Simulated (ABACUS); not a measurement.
**Run report: MgB2, geometry relaxation (part 2 of 2)**

MgB2 (P6/mmm, 3 atoms in the cell); Kohn-Sham DFT of a periodic cell, r2SCAN, SG15 ONCV 1.2 PBE, no spin polarisation (ABACUS 3.10.1); cutoff 1360.57 eV, 7×7×6 k-mesh, fermi-dirac of 0.05 eV. The structure derives from an entry of the Crystallography Open Database.

Geometry of the input (Å; fractional positions):
```
3.0850  0.0000  0.0000
-1.5425  2.6717  0.0000
0.0000  0.0000  3.5230
Mg 0.0000  0.0000  0.0000
B  0.6667  0.3333  0.5000
B  0.3333  0.6667  0.5000
```

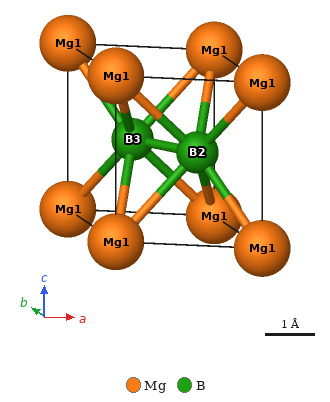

**Figure 1.** The geometry at step 1 of the log (ball-and-stick view of the cell of the calculation, seen slightly off an axis; atoms are numbered from 1 in the order of the input).

What the program printed, continued:
```
           k-point number in this process = 32
       minimum distributed K point number = 32
[... stars of the k points ...]

[... K-POINTS CARTESIAN COORDINATES: 32 rows ...]

[... K-POINTS DIRECT COORDINATES: 32 rows ...]

 SETUP PLANE WAVES FOR WAVE FUNCTIONS
     energy cutoff for wavefunc (unit:Ry) = 100
              fft grid for wave functions = [ 40, 40, 45 ]
                    number of plane waves = 4421
                         number of sticks = 283

 PARALLEL PW FOR WAVE FUNCTIONS
     PROC   COLUMNS(POT)             PW
        1             71           1107
        2             70           1104
        3             71           1105
        4             71           1105
 --------------- sum -------------------
        4            283           4421

 SET NONLOCAL PSEUDOPOTENTIAL PROJECTORS
 SET NONLOCAL PSEUDOPOTENTIAL PROJECTORS
 max number of nonlocal projetors among all species is 4

 -------------------------------------------
 SELF-CONSISTENT
 -------------------------------------------

 SETUP SEARCHING RADIUS FOR PROGRAM TO SEARCH ADJACENT ATOMS
                  longest orb rcut (Bohr) = 8
   longest nonlocal projector rcut (Bohr) = 2.54
                     search radius (Bohr) = 21.1
              searching radius is (Bohr)) = 21.1
         searching radius unit is (Bohr)) = 1.89
                         PeriodicBoundary = 1
                        Radius(unit:lat0) = 11.2
                                   glayer = [ 6, 6, 5 ]
                             glayer_minus = [ 5, 5, 4 ]

Find the coordinate range of the input atom(unit:lat0).
                                  min_tau = [ -23, -13.3, -14.1 ]
                                  max_tau = [ 24.6, 15.1, 15.8 ]
                                BoxNumber = [ 11, 11, 9 ]

 SETUP EXTENDED REAL SPACE GRID FOR GRID INTEGRATION
                          real space grid = [ 40, 40, 45 ]
                 big cell numbers in grid = [ 8, 8, 15 ]
             meshcell numbers in big cell = [ 5, 5, 3 ]
                        extended fft grid = [ 13, 13, 19 ]
                dimension of extened grid = [ 35, 35, 54 ]
                            UnitCellTotal = 125
              Atom number in sub-FFT-grid = 3
    Local orbitals number in sub-FFT-grid = 40
                                ParaV.nnr = 56464
                                 init_chg = atomic

 LCAO ALGORITHM --------------- ION=   1  ELEC=   1--------------------------------

 Density error is 0.114302536706
----------------------------------------------------------
     Energy           Rydberg                 eV
----------------------------------------------------------
 E_KohnSham     -120.0432100214      -1633.2716625013
 E_Harris       -122.2222472215      -1662.9189845767
 E_Fermi        0.6579869857         8.9523722150
----------------------------------------------------------

 LCAO ALGORITHM --------------- ION=   1  ELEC=   2--------------------------------

 Density error is 0.0231956990115
----------------------------------------------------------
     Energy           Rydberg                 eV
----------------------------------------------------------
 E_KohnSham     -120.0798120884      -1633.7696591716
 E_Harris       -120.2857561332      -1636.5716716501
 E_Fermi        0.7106233361         9.6685265024
----------------------------------------------------------

 LCAO ALGORITHM --------------- ION=   1  ELEC=   3--------------------------------

 Density error is 0.0104602917158
----------------------------------------------------------
     Energy           Rydberg                 eV
----------------------------------------------------------
 E_KohnSham     -120.0832334050      -1633.8162085715
 E_Harris       -120.1364643554      -1634.5404528067
 E_Fermi        0.7152424103         9.7313722315
----------------------------------------------------------

 LCAO ALGORITHM --------------- ION=   1  ELEC=   4--------------------------------

 Density error is 0.00062247525716
----------------------------------------------------------
     Energy           Rydberg                 eV
----------------------------------------------------------
 E_KohnSham     -120.0832919731      -1633.8170054323
 E_Harris       -120.0627217785      -1633.5371335759
 E_Fermi        0.7139290423         9.7135029430
----------------------------------------------------------

 LCAO ALGORITHM --------------- ION=   1  ELEC=   5--------------------------------

 Density error is 0.000344640857601
----------------------------------------------------------
     Energy           Rydberg                 eV
----------------------------------------------------------
 E_KohnSham     -120.0832955339      -1633.8170538790
 E_Harris       -120.0754126767      -1633.7098021039
 E_Fermi        0.7137587002         9.7111853196
----------------------------------------------------------

 LCAO ALGORITHM --------------- ION=   1  ELEC=   6--------------------------------

 Density error is 4.11318867046e-05
----------------------------------------------------------
     Energy           Rydberg                 eV
----------------------------------------------------------
 E_KohnSham     -120.0832957717      -1633.8170571144
 E_Harris       -120.0831378619      -1633.8149086417
 E_Fermi        0.7138079864         9.7118558925
----------------------------------------------------------

 LCAO ALGORITHM --------------- ION=   1  ELEC=   7--------------------------------

 Density error is 2.58269883575e-05
----------------------------------------------------------
     Energy           Rydberg                 eV
----------------------------------------------------------
 E_KohnSham     -120.0832957793      -1633.8170572184
 E_Harris       -120.0835506787      -1633.8205253024
 E_Fermi        0.7137669532         9.7112976070
----------------------------------------------------------

 LCAO ALGORITHM --------------- ION=   1  ELEC=   8--------------------------------

 Density error is 1.07305670576e-06
----------------------------------------------------------
     Energy           Rydberg                 eV
----------------------------------------------------------
 E_KohnSham     -120.0832957821      -1633.8170572560
 E_Harris       -120.0832816940      -1633.8168655777
 E_Fermi        0.7137852431         9.7115464550
----------------------------------------------------------

 LCAO ALGORITHM --------------- ION=   1  ELEC=   9--------------------------------

 Density error is 1.40416515464e-07
----------------------------------------------------------
     Energy           Rydberg                 eV
----------------------------------------------------------
 E_KohnSham     -120.0832957821      -1633.8170572565
 E_Harris       -120.0832939249      -1633.8170319870
 E_Fermi        0.7137848488         9.7115410897
----------------------------------------------------------

 LCAO ALGORITHM --------------- ION=   1  ELEC=  10--------------------------------

 Density error is 2.89527947538e-08
----------------------------------------------------------
     Energy           Rydberg                 eV
----------------------------------------------------------
 E_KohnSham     -120.0832957822      -1633.8170572568
 E_KS(sigma->0) -120.0830244748      -1633.8133659307
 E_Harris       -120.0832964693      -1633.8170666058
 E_band         -22.2562380607       -302.8116536702
 E_one_elec     -57.7904709335       -786.2796947987
 E_Hartree      30.3328519393        412.6996229651
 E_xc           -18.4658182282       -251.2403461362
 E_Ewald        -74.1593159451       -1008.9892566350
 E_entropy(-TS) -0.0005426147        -0.0073826520
 E_descf        0.0000000000         0.0000000000
 E_exx          0.0000000000         0.0000000000
 E_Fermi        0.7137847593         9.7115398715
----------------------------------------------------------

 charge density convergence is achieved
 final etot is -1633.8170573 eV
 EFERMI = 9.7115398715 eV

 STATE ENERGY(eV) AND OCCUPATIONS    NSPIN == 1
 1/32 kpoint (Cartesian) = 0.0000 0.0000 0.0000 (825 pws)
       1       -68.7266     0.00680272
       2       -33.6214     0.00680272
       3       -33.6214     0.00680272
       4       -33.5776     0.00680272
       5       -3.52287     0.00680272
       6        6.66322     0.00680272
       7        10.2492    1.45467e-07
       8        10.2492    1.45467e-07
       9        11.8597    1.49160e-21
      10        16.6185    6.90700e-63
      11        16.6185    6.90700e-63
      12        18.4548    7.76337e-79

 2/32 kpoint (Cartesian) = -0.046547 0.026874 0.0000 (830 pws)
       1       -68.7259      0.0408163
       2       -33.6292      0.0408163
       3       -33.6233      0.0408163
       4       -33.5764      0.0408163
       5       -3.14812      0.0408163
       6        7.04053      0.0408163
       7        8.51049      0.0408163
       8        9.48023      0.0404206
       9        12.1732    1.69368e-23
      10        16.3002    2.41051e-59
      11        18.1693    1.40368e-75
      12        19.3423    9.10109e-86

 3/32 kpoint (Cartesian) = -0.093094 0.053748 0.0000 (839 pws)
       1       -68.7245      0.0408163
       2       -33.6468      0.0408163
       3       -33.6275      0.0408163
       4       -33.5737      0.0408163
       5       -2.02897      0.0408163
       6        5.37414      0.0408163
       7        8.12399      0.0408163
       8        8.29537      0.0408163
       9        13.1469    5.90901e-32
      10        15.4818    3.09832e-52
      11        16.5610    1.30918e-61
      12        19.9848        0.00000

 4/32 kpoint (Cartesian) = -0.13964 0.080622 0.0000 (856 pws)
       1       -68.7235      0.0408163
       2       -33.6608      0.0408163
       3       -33.6308      0.0408163
       4       -33.5714      0.0408163
       5      -0.235551      0.0408163
       6        2.41346      0.0408163
       7        7.59678      0.0408163
       8        9.62021      0.0351569
       9        13.8161    9.09734e-38
      10        14.0465    9.08072e-40
      11        15.4608    4.71797e-52
      12        18.4537    4.75413e-78

 5/32 kpoint (Cartesian) = -0.046547 0.080622 0.0000 (834 pws)
       1       -68.7249      0.0408163
       2       -33.6408      0.0408163
       3       -33.6274      0.0408163
       4       -33.5744      0.0408163
       5       -2.40129      0.0408163
       6        6.68347      0.0408163
       7        7.78045      0.0408163
       8        7.81221      0.0408163
       9        12.9448    3.36648e-30
      10        17.3234    3.12467e-68
      11        17.4975    9.60276e-70
      12        17.8521    7.99933e-73

 6/32 kpoint (Cartesian) = -0.093094 0.10750 0.0000 (846 pws)
       1       -68.7237      0.0816327
       2       -33.6543      0.0816327
       3       -33.6334      0.0816327
       4       -33.5719      0.0816327
       5      -0.937341      0.0816327
       6        3.98880      0.0816327
       7        6.46333      0.0816327
       8        9.14864      0.0816316
       9        14.3394    5.18384e-42
      10        14.8326    2.69829e-46
      11        16.6633    3.38368e-62
      12        19.0131    1.31602e-82

[... levels at 26 further k points ...]

 correction force for each atom along direction 1 is 2.11960e-14
 correction force for each atom along direction 2 is -1.66649e-14
 correction force for each atom along direction 3 is -6.27218e-15
------------------------------------------------------------------------------------------
 TOTAL-FORCE (eV/Angstrom)
------------------------------------------------------------------------------------------
                       Mg1         0.0000000000         0.0000000000         0.0000000000
                        B1         0.0000000000         0.0000000000         0.0000000000
                        B2         0.0000000000         0.0000000000         0.0000000000
------------------------------------------------------------------------------------------

----------------------------------------------------------------
 TOTAL-STRESS (KBAR)
----------------------------------------------------------------
         0.6309328946        -0.0000000000         0.0000000000
        -0.0000000000         0.6309328945         0.0000000000
         0.0000000000         0.0000000000        -1.2052962106
----------------------------------------------------------------
 TOTAL-PRESSURE: 0.018857 KBAR

 --------------------------------------------
 !FINAL_ETOT_IS -1633.8170572567621548 eV
 --------------------------------------------
```

File opt.log:
```
      Step          Energy          fmax
BFGS:    0    -1633.814597        0.149705
BFGS:    1    -1633.815242        0.128918
BFGS:    2    -1633.817057        0.007192
```

Trajectory as extended XYZ (Å, eV, eV/Å), 3 frames, from step=0 to step=2:
```
3
Lattice="3.0850 0.0000 0.0000 -1.5425 2.6717 0.0000 0.0000 0.0000 3.5230" Properties=species:S:1:pos:R:3:forces:R:3 step=0 energy=-1633.81460 pressure_GPa=-1.97
Mg    0.0000    0.0000    0.0000    0.0000   0.0000   0.0000
B     1.5425    0.8906    1.7615    0.0000   0.0000   0.0000
B     0.0000    1.7811    1.7615    0.0000   0.0000   0.0000
3
Lattice="3.0828 0.0000 0.0000 -1.5414 2.6698 0.0000 0.0000 0.0000 3.5220" Properties=species:S:1:pos:R:3:forces:R:3 step=1 energy=-1633.81524 pressure_GPa=-1.70
Mg    0.0000    0.0000    0.0000    0.0000   0.0000   0.0000
B     1.5414    0.8899    1.7610    0.0000   0.0000   0.0000
B     0.0000    1.7799    1.7610    0.0000   0.0000   0.0000
3
Lattice="3.0691 0.0000 0.0000 -1.5345 2.6579 0.0000 0.0000 0.0000 3.5159" Properties=species:S:1:pos:R:3:forces:R:3 step=2 energy=-1633.81706 pressure_GPa=0.00
Mg    0.0000    0.0000    0.0000    0.0000   0.0000   0.0000
B     1.5345    0.8860    1.7580    0.0000   0.0000   0.0000
B     0.0000    1.7719    1.7580    0.0000   0.0000   0.0000
```

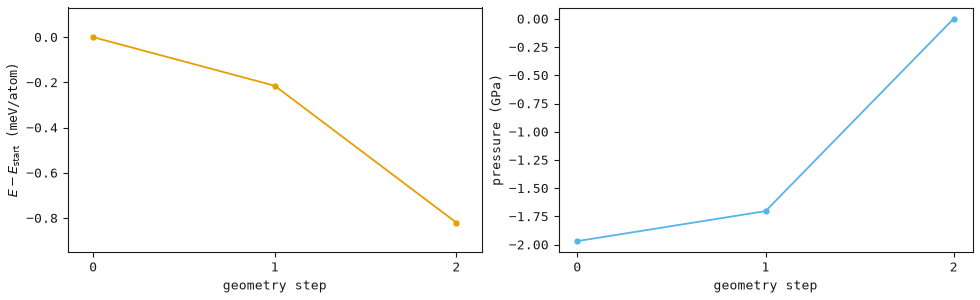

**Figure 2.** Progress of the relaxation, step by step (steps are counted from 0).

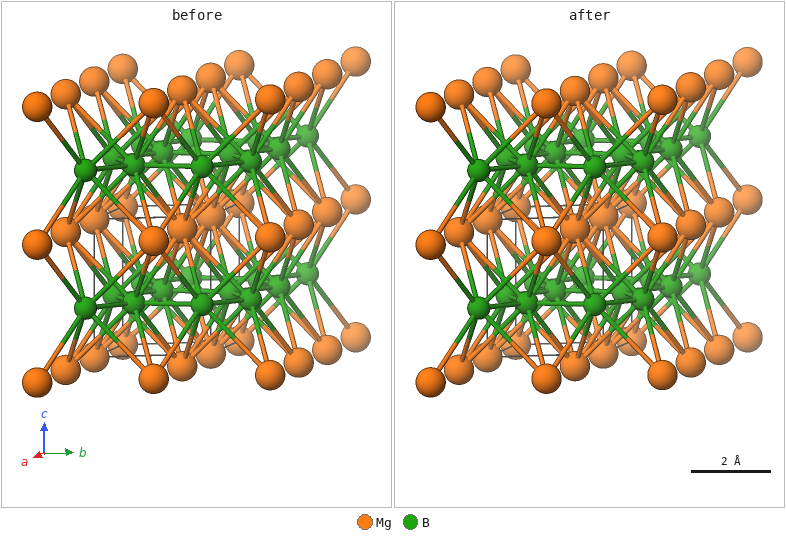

**Figure 3.** Before (left) and after (right) the relaxation, at one scale (ball-and-stick view of the cell of the calculation, repeated 3 × 2 × 2, seen slightly off an axis). The atoms keep their places relative to the cell (all moves are under 0.005 Å). The volume changes by −1.2 %, with a = b 3.085 → 3.069 Å (−0.5 %), c 3.523 → 3.516 Å (−0.2 %). Distances before and after: B2–B3 1.781 → 1.772 Å, Mg1–B2 2.505 → 2.496 Å. The space group stays P6/mmm (No. 191). The energy falls by 0.8 meV per atom in 2 geometry steps. All forces vanish by symmetry, so only the cell relaxes. The pressure goes from −1.97 to 0.00 GPa. (Atoms are counted from 1 in the order of the input.)

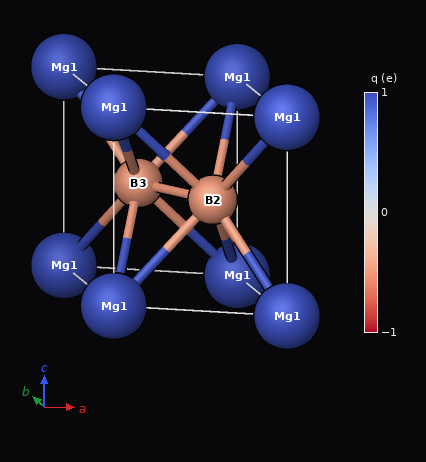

**Figure 4.** Mulliken charges, as the colour of each atom (ball-and-stick view of the cell of the calculation, seen slightly off an axis; atoms are numbered from 1 in the order of the input). By element: Mg +0.96 and B −0.48 e.
